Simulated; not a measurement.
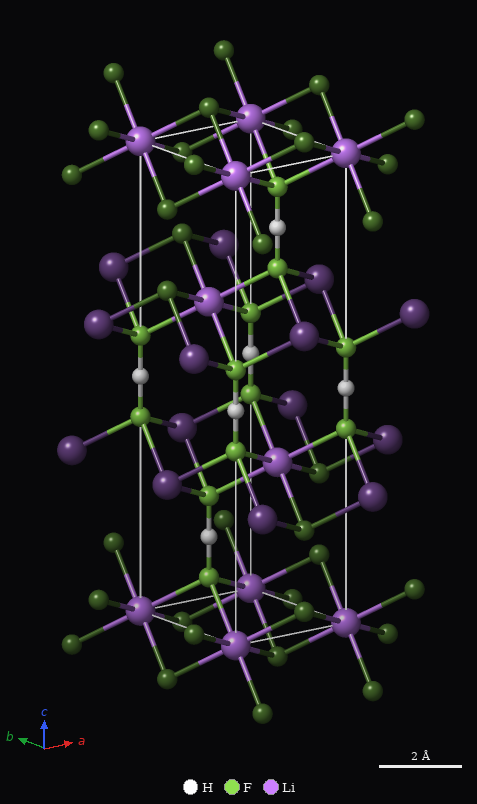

Ball-and-stick model, viewed from a general direction. The frame is the drawn cell (a repeat of the simulation cell); atoms at its boundary are shown with their periodic copies. The bonded neighbours beyond the faces are included, in fainter colours. Cell: a = 2.935 Å, b = 2.925 Å, c = 13.093 Å, α = 90.00°, β = 90.00°, γ = 119.66°.

- The formula is LiHF₂.
- Strictly the space group is P-1 (No. 2, within 0.01 Å). It is a distorted form of a rhombohedral (trigonal R) structure, space group R-3m (No. 166) within 0.25 Å: delafossite (3R) type.
- In the cell are 3 Li, 3 H, 6 F, which makes 3 formula units.

Provenance: a structure listed in the Materials Project. The cell was then strained or its atoms displaced on purpose. An electronic-structure calculation with the program was run on it.

At this level of theory the run's own cell isn't at rest (compressed, at 5 GPa), so its distances can differ from those at equilibrium, the more so the softer the solid.

The PBE single point behind this (4 atoms in its input) took 3.4 s of wall time on 4 threads of Arm Neoverse V2, with a peak memory of 0.46 GiB. The host was shared with other jobs. The program was a development build.
